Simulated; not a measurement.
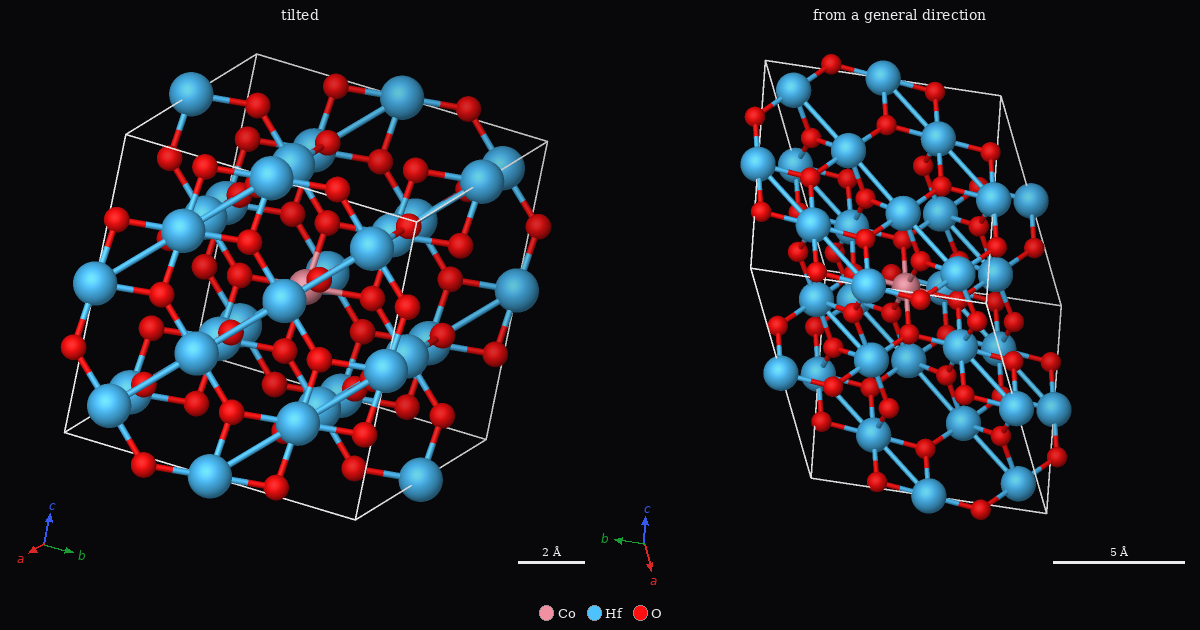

Ball-and-stick drawing of the structure, looking slightly off an axis and from a general direction. One supercell is framed, with atoms on its boundary repeated. The host is HfO2, in a cell of 48 sites, and the cell carries a charge of -1.

**What imperfection does the supercell contain?**

Cobalt on a hafnium site (a substitutional impurity). It is bonded to six O in a distorted octahedral arrangement at about 2.0 to 2.1 Å. Not all metal-metal contacts are counted.

Electronic-structure method: DFT PBEsol, scalar-relativistic, plane waves, PAW. Parameters: plane waves up to 420 eV, 2×2×2 k-points, Gaussian smearing of 0.01 eV, collinear spins.

**Does the calculation give a net moment?**

Yes, 4.0 μB in the cell.

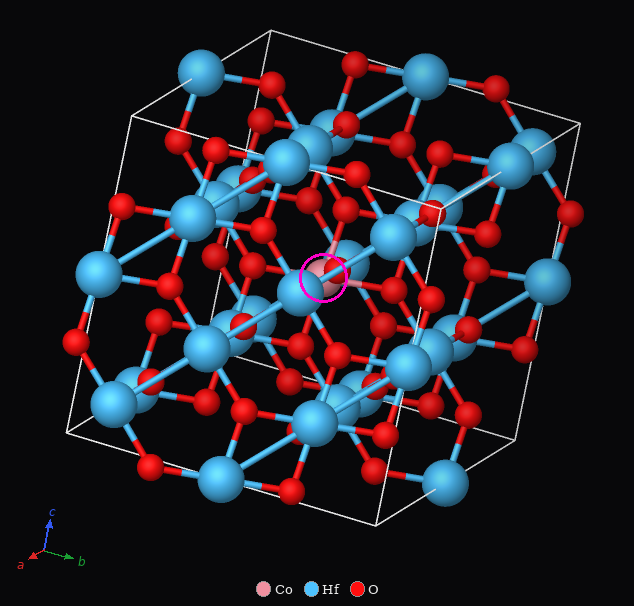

The same cell with a ring at the defect's site.

The atoms were relaxed in the host's cell with DFT PBEsol, scalar-relativistic, plane waves, PAW.

Timing: the PBEsol relaxation behind this (48 atoms in its input) needed 4.5 min of wall time on 4 threads of AMD EPYC 7B13 (Zen 3), with a peak memory of 3.9 GiB. The machine was shared, so the time is rough. The program was a development build.
